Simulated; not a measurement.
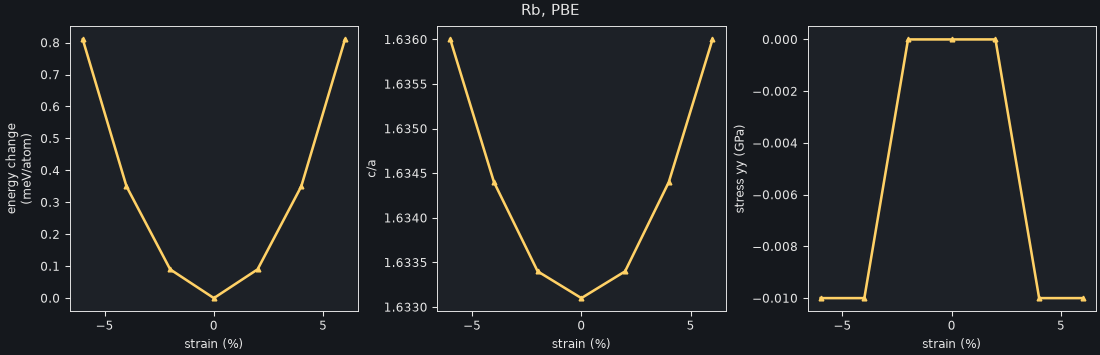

Plotted: energy change, c/a and stress yy against strain for Rb, space group Cmcm (No. 63).

Structure:
```yaml
crystal:
  lattice:
    - [5.02699, 0.00000, 0.00000]
    - [0.00000, 8.80564, 0.00000]
    - [0.00000, 0.00000, 8.20951]
  atoms:
    - { symbol: Rb, position: [0.00000, 0.16334, 0.25000] }
    - { symbol: Rb, position: [0.50000, 0.33666, 0.75000] }
    - { symbol: Rb, position: [0.50000, 0.66334, 0.25000] }
    - { symbol: Rb, position: [0.00000, 0.83666, 0.75000] }
```

Calculation: energy, stress and cell of a relaxed crystal along a series of strains, atoms and what the cell freedom names relaxed within the symmetry; stress is positive in compression; plane waves with PAW datasets, Γ-centred k mesh; energies extrapolated to zero smearing. Level: PBE, no spin polarisation.

| setting | value |
| --- | --- |
| wave cutoff | 420 eV |
| k mesh | 8×6×6 |
| occupations | Gaussian |
| smearing width | 0.1 eV |
| strain kind | shear ca |
| cell freedom | cell held, c moved along a by strain times its height |

Q: Where does the curve of the energy change have its lowest point?

A: The lowest computed point is at strain 0 % (0.00 meV/atom).

Q: Read off the course of the c/a.

A: It goes from 1.6360 at strain −6 % to 1.6360 at 6 %, not monotonically, with a low of 1.6331 at 0 %.

The computed values:

```csv
strain (%),energy change (meV/atom),c/a,stress yy (GPa)
-6,0.81,1.6360,-0.01
-4,0.35,1.6344,-0.01
-2,0.09,1.6334,0.00
0,0.00,1.6331,0.00
2,0.09,1.6334,0.00
4,0.35,1.6344,-0.01
6,0.81,1.6360,-0.01
```

Wall-clock times with 4 atoms in the input: PBE single point, 29 s; PBE relaxation (6 runs), 71 to 74 s each. They ran on one thread (processor not recorded). Each time covers all that its run computed. The program was a development build.
